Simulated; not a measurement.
```
CELL_PARAMETERS angstrom
-4.64328 4.64328 5.92776
4.64328 4.64328 -5.92776
-4.64328 -4.64328 -5.92776
ATOMIC_POSITIONS crystal
Ti 0.50118 0.74372 0.25758
Ti 0.50587 0.50932 0.99016
Ti 0.99681 0.24865 0.24830
Ti 0.00192 0.00497 0.00343
Ti 0.98923 0.74541 0.74392
Ti 0.00198 0.49864 0.49711
Ti 0.50022 0.22829 0.77207
Ti 0.50587 0.01589 0.49661
Ti 0.50087 0.37868 0.33599
Ti 0.48941 0.10553 0.12617
Ti 0.00145 0.87625 0.37527
Ti 0.00617 0.62832 0.12705
Ti 0.00616 0.37918 0.87785
Ti 0.00142 0.12615 0.62525
Ti 0.48947 0.86330 0.88403
Ti 0.50090 0.66501 0.62232
O 0.49792 0.15974 0.34851
O 0.00112 0.90093 0.60031
O 0.00221 0.65207 0.35124
O 0.99845 0.40010 0.09845
O 0.00222 0.15110 0.85026
O 0.50919 0.89867 0.11069
O 0.49791 0.64950 0.83831
O 0.79689 0.52159 0.52628
O 0.80763 0.27754 0.28278
O 0.30832 0.04056 0.52871
O 0.30726 0.77773 0.28183
O 0.30728 0.52554 0.02966
O 0.30832 0.27971 0.76790
O 0.80760 0.02495 0.03019
O 0.79685 0.77069 0.77540
O 0.50094 0.58943 0.41158
O 0.49930 0.34051 0.13333
O 0.99488 0.09337 0.40163
O 0.00155 0.84646 0.15514
O 0.00491 0.59850 0.90653
O 0.00158 0.34655 0.65521
O 0.50405 0.09322 0.91096
O 0.49929 0.86608 0.65890
O 0.20317 0.22564 0.22972
O 0.19518 0.96728 0.97435
O 0.69516 0.71754 0.22379
O 0.69353 0.47357 0.96050
O 0.69354 0.23316 0.72008
O 0.69517 0.97148 0.47774
O 0.19520 0.72099 0.72802
O 0.20322 0.47358 0.47767
```

Computed without spin polarisation.

Method: DFT PBE, scalar-relativistic, plane waves, PAW.

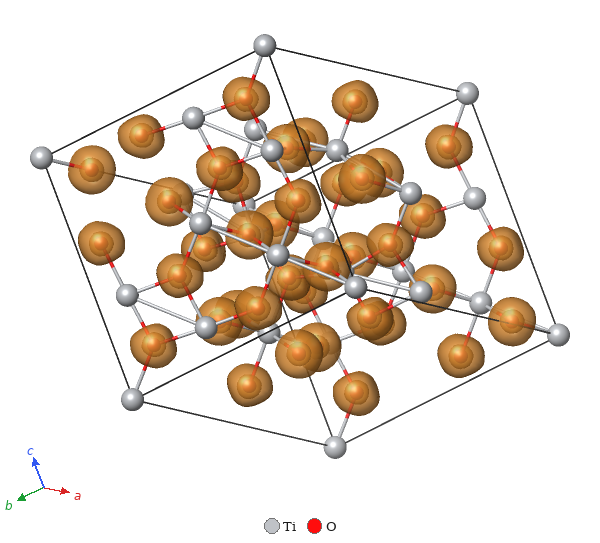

Ti₁₆O₃₁ (cell with a defect). Isosurface of the electron localisation function at 0.75 (orange), seen at an oblique angle. Only the valence region is drawn (cores and ρ < 0.01 e/Å³ removed). Sticks mark near contacts.

> What do the ELF domains correspond to?

The ELF exceeds this value in 31 regions wrapped around O (the valence shell of each), counted in one cell of 47 atoms. Regions shared between cells count once.

Values along some short contacts:
Ti–O (1.78 Å): the ELF peaks at about 0.80 in the valence shell of O, 0.6 Å from its nucleus, and is about 0.30 at the midpoint. Ti–Ti (2.83 Å): the ELF is about 0.10 at the midpoint: no localised pair shows between them.

Timing: a run of the PBE relaxation behind this (47 atoms in its input) needed 5 min of wall time on 8 threads of Arm Neoverse V1, with a peak memory of 2.5 GiB. The command was `dft run input.yaml --threads 8 --pin off --max-ram 22528MiB --backend cpu --events-out ev --progress --plain --runs-dir out`. The host was shared with other jobs. The program was a development build.
